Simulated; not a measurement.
System: AlAs, space group P6_3mc (No. 186).

Starting cell:
```cif
data_structure
_symmetry_space_group_name_H-M 'P 1'
_symmetry_Int_Tables_number 1
_cell_length_a 3.6389
_cell_length_b 3.6389
_cell_length_c 6.0500
_cell_angle_alpha 90.000
_cell_angle_beta 90.000
_cell_angle_gamma 120.000
_cell_volume 69.38
loop_
_atom_site_label
_atom_site_type_symbol
_atom_site_fract_x
_atom_site_fract_y
_atom_site_fract_z
_atom_site_occupancy
Al1 Al 0.33333 0.66667 0.00252 1
Al2 Al 0.66667 0.33333 0.50252 1
As1 As 0.33333 0.66667 0.37348 1
As2 As 0.66667 0.33333 0.87348 1
```

How it was computed, with an electronic-structure code: infrared-active and silent optical phonons at the zone centre of an insulator with atoms at rest in the given cell, intensity summed over the level, zero macroscopic field, imaginary frequencies are negative; PAW. Level: PBEsol, no spin polarisation.

| setting | value |
| --- | --- |
| wave cutoff | 420 eV |
| k mesh | 12×12×6 |
| occupations | fixed |
| pressure | 35 GPa |

Describe the result: the infrared spectrum of the zone-centre phonons.

Two modes are imaginary, the softest at 61.1i cm⁻¹, so the structure is dynamically unstable. The strongest infrared line is at 476.0 cm⁻¹, followed by 483.6 (61 % of it).

```tsv
frequency (cm⁻¹)	degeneracy	infrared ((D/Å)²/amu)
-61.1	2	0
250.8	1	0
476.0	2	17.3
482.5	2	0
483.6	1	10.6
495.6	1	0
```

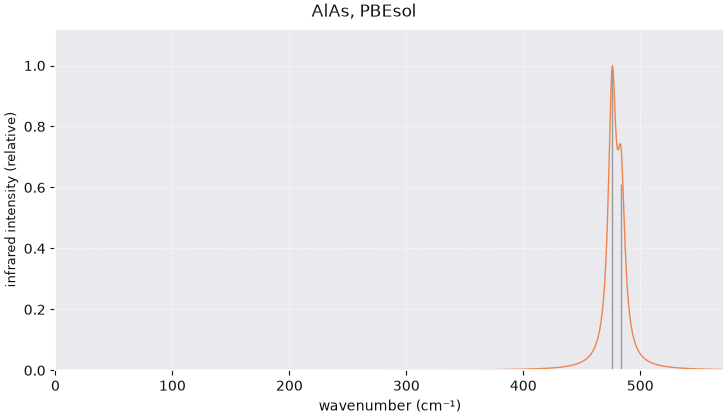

Lines are broadened by Lorentzians of 8 cm⁻¹ full width; the spectrum is scaled to its strongest line. These are zero-field (TO) frequencies; inactive modes don't show. Modes with imaginary frequency are left out of the spectrum.

Note: response not fully shown to be converged on the k mesh.

Timing: the PBEsol phonon run behind this took 8.2 min of wall time on one thread of Arm Neoverse V1, with a peak memory of 1.7 GiB. The command was `dft run input.yaml --threads 1 --pin off --max-ram 3072MiB --backend cpu --events-out ev --progress --plain --runs-dir out`. The host was shared, and the program was a development build.
